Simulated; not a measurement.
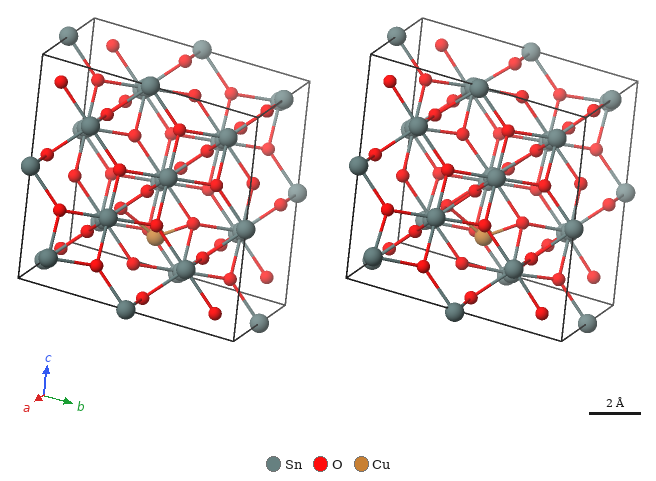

Two geometries of a defect cell of composition CuSn16O32, drawn at one scale. One is the start of a relaxation, the other its converged end. Style: ball-and-stick. Shown: the cell of the calculation (origin shifted), slightly off an axis.

Level of theory: DFT PBE, scalar-relativistic, plane waves, PAW. Settings: plane-wave cutoff 420 eV; k-point mesh 2 × 2 × 2; occupations gaussian; smearing width 0.01 eV; mesh shifted by (0.5, 0.5, 0.5); collinear spin; atoms relaxed in a fixed cell; force threshold 0.025 eV/Å; at most 45 steps.

Q: Which geometry has the lower energy?

A: The right one is the relaxed one. Case: Cu interstitial, charge +0, atoms relaxed at the host's cell. Over 4 geometry steps the energy falls by 1.098 eV per cell of the calculation. Largest force component: 2.8 eV/Å at the start, 0.0035 eV/Å at the end. The largest moves, 0.15 Å, are those of Sn atoms. Largest moves by element: Sn 0.15 Å, O 0.12 Å. Cu stays in place. The cell stays as it was. Among the contacts that change: Cu–Sn 2.546 → 2.695 Å, Cu–O 1.928 → 2.038 Å, O–Sn 2.093 → 2.191 Å, O–Sn 2.093 → 2.043 Å. Bond angles that change, for instance: O–Sn–O 180.0° → 171.9°, O–Sn–O 101.6° → 96.4°, Sn–O–Cu 116.9° → 112.2°. Cost: 13 min on 4 threads of AMD EPYC 7R43 64-Core Processor (Zen 3) (shared host), peak memory 3.4 GiB.
